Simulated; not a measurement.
A structure file:

```cif
data_structure
_symmetry_space_group_name_H-M 'P -6 m 2'
_symmetry_Int_Tables_number 187
_cell_length_a 3.1414
_cell_length_b 3.1414
_cell_length_c 30.6970
_cell_angle_alpha 90.000
_cell_angle_beta 90.000
_cell_angle_gamma 120.000
_cell_volume 262.35
loop_
_atom_site_label
_atom_site_type_symbol
_atom_site_symmetry_multiplicity
_atom_site_Wyckoff_symbol
_atom_site_fract_x
_atom_site_fract_y
_atom_site_fract_z
_atom_site_occupancy
S1 S 2 i 0.66667 0.33333 0.24432 1
Mo1 Mo 2 h 0.33333 0.66667 0.29511 1
S2 S 2 i 0.66667 0.33333 0.34590 1
S3 S 2 h 0.33333 0.66667 0.44921 1
Mo2 Mo 1 f 0.66667 0.33333 0.50000 1
```

### What does this file describe?

Its composition is MoS₂. In the cell are 3 Mo, 6 S, which makes 3 formula units. Each S has three Mo in a trigonal pyramidal arrangement at 2.39 Å. Mo is coordinated by six S in a trigonal prismatic arrangement at 2.39 Å. Some metal-metal contacts may not be counted. The contacts within bonding distance build MoS2 layers parallel to (001).

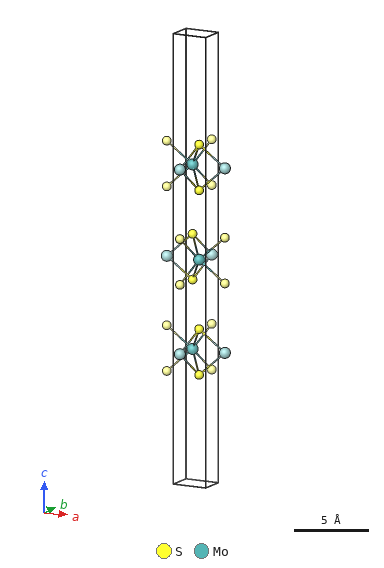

Drawn in the ball-and-stick manner and seen slightly off an axis. The wireframe shows the simulation cell. Neighbours across the faces are drawn wherever a bond reaches them, in fainter colours.

The cell started as a structure based on an entry of the Crystallography Open Database, from which, or from its relaxed cell, a slab was cut. Earlier steps of the study may have refined or changed the cell and positions. It was set up as input for a calculation with the program.

Run time: the PBEsol single point behind this (9 atoms in its input) lasted 0.03 s of wall time on one thread of Arm Neoverse V1. The command was `dft run input.yaml --threads 1 --pin off --max-ram 2560MiB --backend cpu --events-out ev --progress --plain --runs-dir out`. The host was shared with other jobs. The program was a development build.
